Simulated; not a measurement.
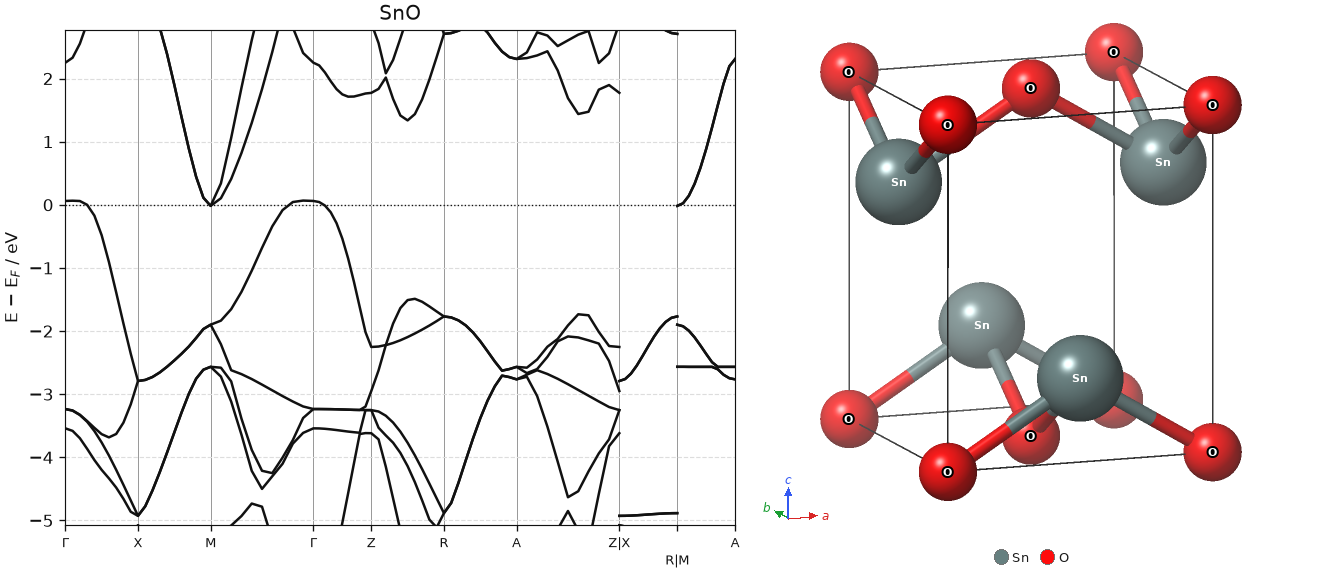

Band structure, beside the structure. Energies are counted from the Fermi level.

System: SnO, space group P4/nmm, 4 atoms in the cell, relaxed with r2SCAN+rVV10.

```cif
data_structure
_symmetry_space_group_name_H-M 'P 1'
_symmetry_Int_Tables_number 1
_cell_length_a 3.7926
_cell_length_b 3.7926
_cell_length_c 4.7582
_cell_angle_alpha 90.000
_cell_angle_beta 90.000
_cell_angle_gamma 90.000
_cell_volume 68.44
loop_
_atom_site_label
_atom_site_type_symbol
_atom_site_fract_x
_atom_site_fract_y
_atom_site_fract_z
_atom_site_occupancy
Sn1 Sn 0.50000 0.00000 0.24103 1
Sn2 Sn 0.00000 0.50000 0.75897 1
O1 O 0.00000 0.00000 0.00000 1
O2 O 0.50000 0.50000 0.00000 1
```

PBE, built-in PAW set, no spin polarisation, no spin-orbit coupling, 6×6×6 k mesh, 420 eV cutoff, Fermi-Dirac smearing of 0.02 eV.

Q: Is there a gap at the Fermi level?

A: A metal: bands cross the Fermi level along this path.

The bands overlap only a little at an even electron count, and semilocal functionals can close small gaps, so the real material need not be a metal. The k mesh is thin for a metal, so its Fermi level is uncertain by some hundredths of an eV. The cell is at 5 GPa in this functional. The usual form of SnO is litharge (tetragonal). Bands are joined in order of energy, so crossings between the computed points show as kinks or gaps.

Timing: the PBE band structure behind this (4 atoms in its input) took 2.5 s of wall time on 2 threads (processor not recorded). Launch command: `dft run input.yaml --threads 2 --pin off --max-ram 2211MiB --backend cpu --events-out ev --progress --plain --runs-dir out`. The program was a development build.
